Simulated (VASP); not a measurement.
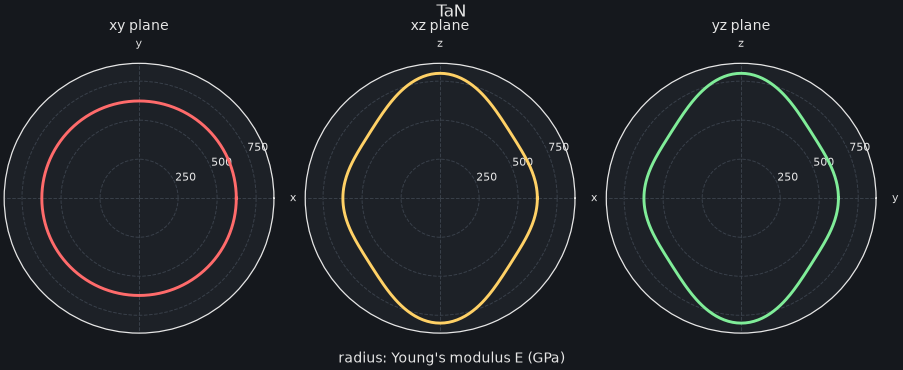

Plotted: Young's modulus as a function of direction in the xy, xz and yz planes for TaN, space group P-6m2 (No. 187).

Starting cell:
```
CELL_PARAMETERS angstrom
2.94168 0.00000 0.00000
-1.47084 2.54757 0.00000
0.00000 0.00000 2.88702
ATOMIC_POSITIONS crystal
Ta 0.00000 0.00000 0.50000
N 0.66667 0.33333 0.00000
```

Method: plane-wave DFT, no spin polarisation; elastic constants in Voigt order on the axes of the given cell (VASP 6.6.1). Level: r2SCAN.

```tsv
setting	value
k mesh	7×7×7
occupations	Gaussian
smearing width	0.05 eV
potentials	VASP PAW PBE potentials, recommended
wave cutoff	600 eV
read at	relaxed cell
```

The cell shown is the relaxed one, at which the result was read.

Question: How anisotropic is Young's modulus?

Answer: Over all directions E runs from 604 to 800 GPa, a ratio of 1.32.

Question: What is E along the Cartesian axes and along their diagonal?

Answer: E is 623 GPa along x, 623 GPa along y and 800 GPa along z, and 606 GPa along the body diagonal x + y + z.

Cost: the r2SCAN elastic-constant run behind this (2 atoms in its input) took 20 min on one MPI rank of AMD EPYC 9R45 (Zen 5). Command: `mpirun -np 1 vasp_std > vasp.out`. The host was shared with other jobs.
